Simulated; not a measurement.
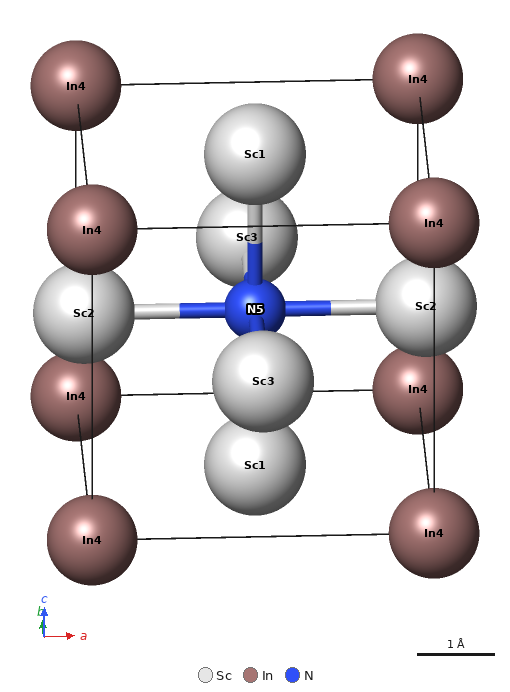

Reference structure: a crystal of Sc3InN (set up in Pm-3m) in its unrelaxed database cell. Style: ball-and-stick. Shown: the cell of the calculation, from a free direction.

Level of theory: DFT PBE, scalar-relativistic, plane waves, PAW. (plane-wave cutoff 420 eV; k-point mesh 8 × 8 × 8; occupations gaussian; smearing width 0.1 eV; no spin polarisation)

Now this is done to it. All lengths are scaled by −2.0 % (volume −5.9 %), the atoms keeping their fractional coordinates. No relaxation follows.

The input:
```yaml
crystal:
  lattice:
    - [4.359191518, 0.0, 0.0]
    - [0.0, 4.359191518, 0.0]
    - [0.0, 0.0, 4.359191518]
  atoms:
    - { symbol: Sc, position: [0.5, 0.5, 0.0] }
    - { symbol: Sc, position: [0.0, 0.5, 0.5] }
    - { symbol: Sc, position: [0.5, 0.0, 0.5] }
    - { symbol: In, position: [0.0, 0.0, 0.0] }
    - { symbol: "N", position: [0.5, 0.5, 0.5] }
basis:
  ecutwfc: 420
kpoints:
  mp_grid: { grid: [8, 8, 8] }
hamiltonian:
  xc: pbe
scf:
  occupations: { method: gaussian, width: 0.1 }
output:
  forces: true
  stress: true
  eigenvalues: true
```

Run as
```bash
dft run input.yaml --threads 1 --pin off --max-ram 1331MiB --backend cpu --events-out ev --progress --plain --runs-dir out
```

Q: Predict the response.

A: It costs 33.6 meV per atom. The pressure goes from 1.6 to 9.2 GPa. All forces vanish by symmetry. Some distances before and after: N–Sc 2.224 → 2.180 Å. The space group stays Pm-3m (No. 221).

The changed structure in the same view:

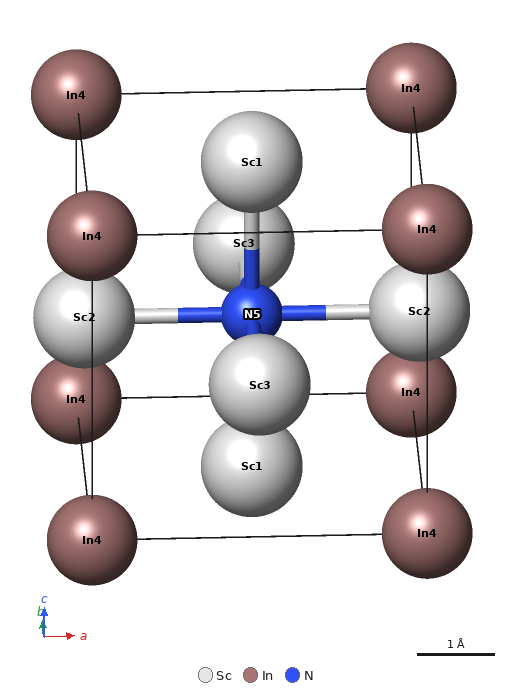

Timing: of two timed runs behind this (PBE single point; inputs of 5 atoms), the shorter needed 5 s of wall time and the longer 8.9 s, on one thread of Intel Xeon Platinum 8488C (Sapphire Rapids), where recorded. Some hosts were shared, and the program was a development build.
